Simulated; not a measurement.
**AlGaN₂: a failed or faulty run and its cure**

System: AlGaN₂ (P1, 8 atoms in the cell).
Method of run 1: DFT, LDA, plane waves, PAW.

The structure derives from a Materials Project entry. Text and figures count atoms from 1; the logs count them from 0 in places.

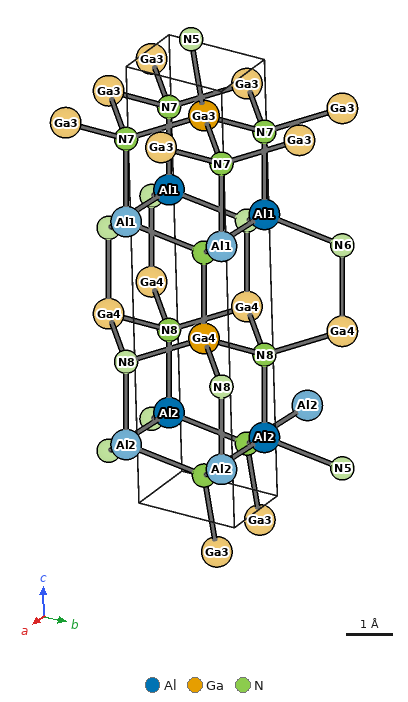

**Figure 1.** The input geometry (ball-and-stick view of the cell of the calculation, set on other vectors, seen slightly off an axis; neighbours outside the cell are drawn fainter; atoms are numbered from 1 in the order of the input).

**The input, run 1**
```yaml
crystal:
  lattice:
    - [-3.1452826441, 0.0, 0.0]
    - [-1.5726413221, -2.7238946718, 0.0]
    - [-0.9435847932, 0.0, 10.19378746]
  atoms:
    - { symbol: al, position: [-0.1042145655, 0.0, 0.347381885] }
    - { symbol: Al, position: [-0.2542145655, 0.0, 0.847381885] }
    - { symbol: Ga, position: [0.6377655352, 0.6666666667, 0.096337105] }
    - { symbol: Ga, position: [0.4877655352, 0.6666666667, 0.596337105] }
    - { symbol: "N", position: [0.3955711207, 0.6666666667, 0.90365182] }
    - { symbol: "N", position: [0.5455711207, 0.6666666667, 0.40365182] }
    - { symbol: "N", position: [-0.0485487585, 0.0, 0.161829195] }
    - { symbol: "N", position: [-0.1985487585, 0.0, 0.661829195] }
basis:
  ecutwfc: 420
kpoints:
  mp_grid: { grid: [8, 8, 3] }
hamiltonian:
  xc: lda
scf:
  occupations: { method: gaussian, width: 0.05 }
  max_iter: 100
output:
  forces: true
  eigenvalues: true
  stress: true
```

Command:
```bash
dft run input.yaml --threads 2 --pin off --max-ram 5120MiB --backend cpu --events-out ev --progress --plain --runs-dir out
```

Hardware: 2 threads of AMD EPYC (Zen 3), 32 GiB of memory available, shared host.

**Output (run 1)**
```
Error: YAML parse error: error: line 7 column 17: `al` is not an element symbol (H … Og, case-exact)
 --> <input>:7:17
  |
5 |     - [-0.9435847932, 0.0, 10.19378746]
6 |   atoms:
7 |     - { symbol: al, position: [-0.1042145655, 0.0, 0.347381885] }
  |                 ^ `al` is not an element symbol (H … Og, case-exact)
8 |     - { symbol: Al, position: [-0.2542145655, 0.0, 0.847381885] }
9 |     - { symbol: Ga, position: [0.6377655352, 0.6666666667, 0.096337105] }
  |
```

What should be changed in this input?

Answer. A setting was made wrong on purpose: an unknown element (`crystal.atoms[0].symbol`). The program refused the input: “YAML parse error: error: line 7 column 17: `al` is not an element symbol (H … Og, case-exact) --> <input>:7:17 | 5 | - [-0.9435847932, 0.0, 10.19378746] 6 | atoms: 7 | - { symbol: al, position: [-0.1042145655, 0.0, 0.347381885] } | ^ `al` is not an element symbol (H … Og, case-exact) 8 | - { symbol: Al, position: …”

A run of the same system that converges differs from this input as follows (lines with − go, lines with + come):
```diff
-    - { symbol: al, position: [-0.1042145655, 0.0, 0.347381885] }
+    - { symbol: Al, position: [-0.1042145655, 0.0, 0.347381885] }
-  max_iter: 100
```

**Output, shortened to warnings, some set-up lines, iterations and results (run 2)**
```
Basis set: ecut = 420 eV, 1691 PW (Γ)
Symmetry: 1 space group operations
k-points: 98 of 192 (time reversal used)
Initial density: superposition of atomic densities (neutral atoms: chi_scale 0, normalization atom), corrected by the library's trained network
[...]
SCF iter   1: F=—  HF=-9943.056928 eV  |F-HF|=—  |Δ(HF+E_count)|=         —  Δρ=1.19e-2  dr2=1.45e-1  ethr=1.77e-3  ⟨swp⟩=6.3  Hψ=14732  notcnv=0  defer=19
SCF iter   2: F=—  HF=-9943.023149 eV  |F-HF|=—  |Δ(HF+E_count)|=   3.38e-2  Δρ=4.86e-3  dr2=2.97e-2  ethr=2.78e-4  ⟨swp⟩=2.0  Hψ=4641  notcnv=0  defer=258
SCF iter   3: F=—  HF=-9943.015241 eV  |F-HF|=—  |Δ(HF+E_count)|=   7.91e-3  Δρ=1.36e-3  dr2=2.10e-3  ethr=5.71e-5  ⟨swp⟩=2.0  Hψ=4767  notcnv=0  defer=160
SCF iter   4: F=—  HF=-9943.014564 eV  |F-HF|=—  |Δ(HF+E_count)|=   6.76e-4  Δρ=5.03e-4  dr2=5.33e-4  ethr=4.03e-6  ⟨swp⟩=2.0  Hψ=5339  notcnv=0  defer=160
SCF iter   5: F=—  HF=-9943.014294 eV  |F-HF|=—  |Δ(HF+E_count)|=   2.70e-4  Δρ=2.06e-4  dr2=5.89e-5  ethr=1.03e-6  ⟨swp⟩=2.0  Hψ=5564  notcnv=0  defer=160
SCF iter   6: F=—  HF=-9943.014274 eV  |F-HF|=—  |Δ(HF+E_count)|=   2.06e-5  Δρ=5.13e-5  dr2=2.52e-6  ethr=1.13e-7  ⟨swp⟩=2.1  Hψ=4276  notcnv=0  defer=160
SCF iter   7: F=-9943.014273 eV  HF=-9943.014273 eV  |F-HF|=2.13e-8  |Δ(HF+E_count)|=   7.21e-7  Δρ=9.72e-6  dr2=7.67e-8  ethr=1.92e-10  ⟨swp⟩=7.9  Hψ=16261  notcnv=0
SCF 1 converged in 7 iterations: F = -9943.014273 eV  dr2 = 7.67e-8
SCF converged after 7 iterations
Free energy (F): -9943.014273 eV
Harris-Foulkes:  -9943.014273 eV  (|F-HF|=2.13e-8)
Internal energy: -9943.014273 eV  (E = F + TS)
E sigma→0 (E₀):  -9943.014273 eV
Fermi energy:    9.562558 eV
--- Per-component energies (eV) ---
  E_band       = -15.005012
  E_kinetic    = 809.386285
  E_local      = -5089.312810  (includes V_loc(G=0)·N_el)
  E_nonlocal   = 1069.993095
  E_hartree    = 2304.383573
  E_xc         = -455.972717
  E_vxc        = -482.459129  (∫ρ·V_xc dr)
  E_paw        = -5193.988738  (= ΣΔE_a)
  E_vpaw       = -931.382532  (= ΣTr[D̂ρ^β])
  E_aug_tail   = 0.000184  (compensation charges beyond the density's cutoff)
  E_ewald      = -3391.391714
  E_core_change = 3.888569  (= ΣΔE_core)
  E_smearing   = -0.000000  (= −TS)
  E_closure    = -0.000000  (closes the sum)
  Σ components = -9943.014273   (vs F -9943.014273, Δ=0.00e0)
--- Forces (eV/Å), atoms counted from 1 ---
  atom   1  Al     0.05677808    -0.03910910     0.22632033
  atom   2  Al    -0.11008945    -0.25714491    -0.29843371
  atom   3  Ga     1.03942449     0.23605354    -0.17611534
  atom   4  Ga    -0.02166417    -0.00223529     0.17304539
  atom   5  N     -1.20924648     0.32858121     0.46758466
  atom   6  N     -0.00189333    -0.01046948    -0.00217666
  atom   7  N      0.29318215    -0.28791013    -0.04611756
  atom   8  N     -0.04645087     0.03223266    -0.34398690
  max |Σ_I F_I| component: 1.20e-4 eV/Å
--- Stress (GPa, compression-positive) ---
       -9.622202      -0.801336       6.044078
       -0.801336      -5.102598      -0.929307
        6.044078      -0.929308      -3.393236
  P = ⅓ Tr σ = -6.0393 GPa (-60.393 kbar)
```

**The two runs side by side**

| quantity | run 1 | run 2 |
| --- | --- | --- |
| outcome | refused | converged |
| free energy per atom (eV) | – | −1242.8768 |
| gap on the mesh (eV) | – | 2.51 |
| pressure (GPa) | – | −6.04 |
| volume per atom (Å³) | – | 10.92 |
| largest force (eV/Å) | – | 1.337 |
| SCF iterations | – | 7 |
| irreducible k-points | – | 98 |
| plane waves at Γ | – | 1691 |
